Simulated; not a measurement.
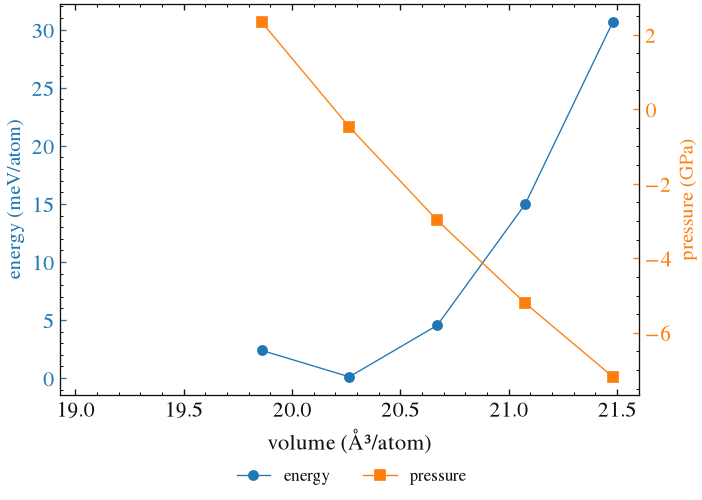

The picture above shows the energy and pressure against volume for PtSe₂, space group P-3m1 (No. 164).

Starting cell:
```xyz
3
Lattice="3.7240 0.0000 0.0000 -1.8620 3.2251 0.0000 0.0000 0.0000 5.0620" Properties=species:S:1:pos:R:3 pbc="T T T"
Pt    0.0000    0.0000    0.0000
Se    1.8620    1.0750    3.7965
Se    0.0000    2.1501    1.2655
```

How it was computed, with an electronic-structure code: plane-wave DFT, no spin polarisation; energies at scaled volumes of the given cell, shape and fractions fixed, counted from the fit's minimum, third-order Birch-Murnaghan fit. Level: LDA.

k mesh 8×8×5; occupations Fermi–Dirac; smearing width 0.05 eV; potentials built-in PAW; wave cutoff 420 eV; density cutoff 1680 eV.

The points at volume 19.05 Å³/atom and 19.45 Å³/atom are left out of the plot. What values does the calculation give there?

```tsv
volume (Å³/atom)	energy (meV/atom)	pressure (GPa)
19.05	30.55	9.06
19.45	12.22	5.50
```

Caveats: spin-orbit coupling left out, heavy elements; the atomic fractions, and in a volume scan the shape, are frozen while scaling, which makes layered, chain and framework solids too stiff.

The LDA equation of state behind this (3 atoms in its input) took 9.7 s of wall time on 2 threads of Intel Xeon 6975P-C (Granite Rapids). The host was shared with other jobs. The program was a development build.
